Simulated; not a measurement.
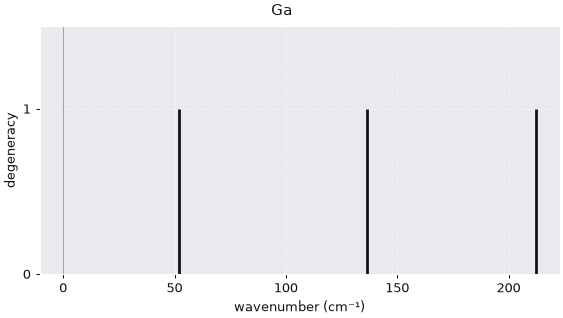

Figure. Zone-centre optical phonon frequencies (the three acoustic modes are left out) for Ga, space group C2/c (No. 15).

No frequency is imaginary, so the structure is stable to these displacements (zone-boundary modes weren't tested here). The highest mode lies at 212.3 cm⁻¹. The optical modes lie at 52.0, 136.4, 212.3 cm⁻¹.

How it was computed, with an electronic-structure code: harmonic phonon frequencies at the zone centre with atoms at rest in the given cell, without the long-range term of polar modes, the three translations left out, imaginary frequencies are negative; plane waves with PAW datasets, Γ-centred k mesh. Level: LDA, no spin polarisation.

- wave cutoff: 420 eV
- k mesh: 16×16×12
- occupations: Fermi–Dirac
- smearing width: 0.15 eV
- pressure: 3 GPa
- phonon method: linear response

The given structure:
```cif
data_structure
_symmetry_space_group_name_H-M 'P 1'
_symmetry_Int_Tables_number 1
_cell_length_a 4.0922
_cell_length_b 4.0922
_cell_length_c 3.2263
_cell_angle_alpha 91.222
_cell_angle_beta 91.222
_cell_angle_gamma 141.886
_cell_volume 33.28
loop_
_atom_site_label
_atom_site_type_symbol
_atom_site_fract_x
_atom_site_fract_y
_atom_site_fract_z
_atom_site_occupancy
Ga1 Ga 0.86649 0.13351 0.25000 1
Ga2 Ga 0.13351 0.86649 0.75000 1
```

Note: metal sensitive to the k mesh.

Timing: the LDA phonon run behind this took 3.6 min on one thread of Arm Neoverse V1, with a peak memory of 1.6 GiB. The command was `dft run input.yaml --threads 1 --pin off --max-ram 3072MiB --backend cpu --events-out ev --progress --plain --runs-dir out`. The host was shared, and the program was a development build.
